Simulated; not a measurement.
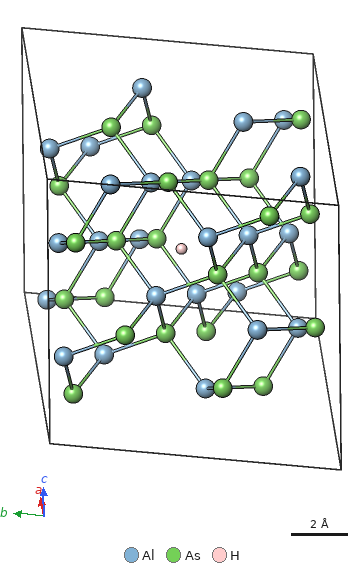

A defect cell of composition Al24As24H, before the relaxation. A ball-and-stick model of the cell of the calculation (origin shifted), seen from a free direction.

Case: H interstitial, charge +0, atoms relaxed at the host's cell.

All numbers below come from DFT PBE, scalar-relativistic, plane waves, PAW.

Settings: plane-wave cutoff 420 eV; k-point mesh 2 × 2 × 2; occupations gaussian; smearing width 0.01 eV; mesh shifted by (0.5, 0.5, 0.5); collinear spin; atoms relaxed in a fixed cell; force threshold 0.025 eV/Å; at most 45 steps.

```
Al As H
1.0
     4.04165    7.00035    6.64117
    -8.08331    0.00000    6.64117
     4.04165   -7.00035    6.64117
Al As H
24 24 1
Direct
  0.16690 0.50023 0.33357
  0.50023 0.83357 0.66690
  0.33357 0.66690 0.00023
  0.33357 0.16690 0.50023
  0.16690 0.00023 0.83357
  0.50023 0.33357 0.16690
  0.83357 0.66690 0.50023
  0.66690 0.50023 0.83357
  0.00023 0.83357 0.16690
  0.66690 0.00023 0.33357
  0.00023 0.33357 0.66690
  0.83357 0.16690 0.00023
  0.33357 0.50023 0.66690
  0.66690 0.83357 0.00023
  0.50023 0.66690 0.33357
  0.50023 0.16690 0.83357
  0.33357 0.00023 0.16690
  0.66690 0.33357 0.50023
  0.00023 0.66690 0.83357
  0.83357 0.50023 0.16690
  0.16690 0.83357 0.50023
  0.83357 0.00023 0.66690
  0.16690 0.33357 0.00023
  0.00023 0.16690 0.33357
  0.29177 0.62510 0.45843
  0.62510 0.95843 0.79177
  0.45843 0.79177 0.12510
  0.45843 0.29177 0.62510
  0.29177 0.12510 0.95843
  0.62510 0.45843 0.29177
  0.95843 0.79177 0.62510
  0.79177 0.62510 0.95843
  0.12510 0.95843 0.29177
  0.79177 0.12510 0.45843
  0.12510 0.45843 0.79177
  0.95843 0.29177 0.12510
  0.45843 0.62510 0.79177
  0.79177 0.95843 0.12510
  0.62510 0.79177 0.45843
  0.62510 0.29177 0.95843
  0.45843 0.12510 0.29177
  0.79177 0.45843 0.62510
  0.12510 0.79177 0.95843
  0.95843 0.62510 0.29177
  0.29177 0.95843 0.62510
  0.95843 0.12510 0.79177
  0.29177 0.45843 0.12510
  0.12510 0.29177 0.45843
  0.05952 0.05952 0.05952
```

### Where does the relaxation end?

The atom that moves furthest is H49 (0.83 Å along [−1 −1 −1]). Largest moves by element: H 0.83 Å, Al 0.10 Å, As 0.06 Å. The cell doesn't change. Among the contacts that change: Al12–As40 2.478 → 2.518 Å, Al10–As39 2.478 → 2.472 Å. Bond angles that change, for instance: Al5–As43–Al9 109.3° → 102.9°, As38–Al9–As43 109.3° → 113.0°, As38–Al9–As44 109.3° → 106.4°. Over 5 accepted moves (6 points after the start) the energy falls by 0.137 eV per cell of the calculation. The largest force component goes from 0.24 to 0.022 eV/Å. 1 step only repeated the SCF at the same geometry.

After the run, drawn alike:

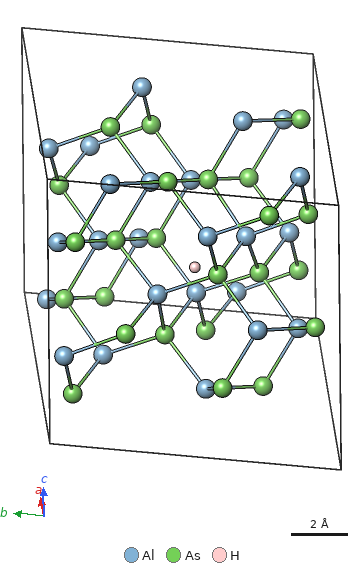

Time and hardware: the PBE relaxation behind this (49 atoms in its input) needed 7.9 min on 4 threads of virtual AMD Turin (Zen 5), with a peak memory of 5.2 GiB. Launch command: `dft run input.yaml --threads 4 --pin off --max-ram 10240MiB --backend cpu --events-out ev --progress --plain --runs-dir out`. The machine was shared, so the time is rough. The program was a development build.
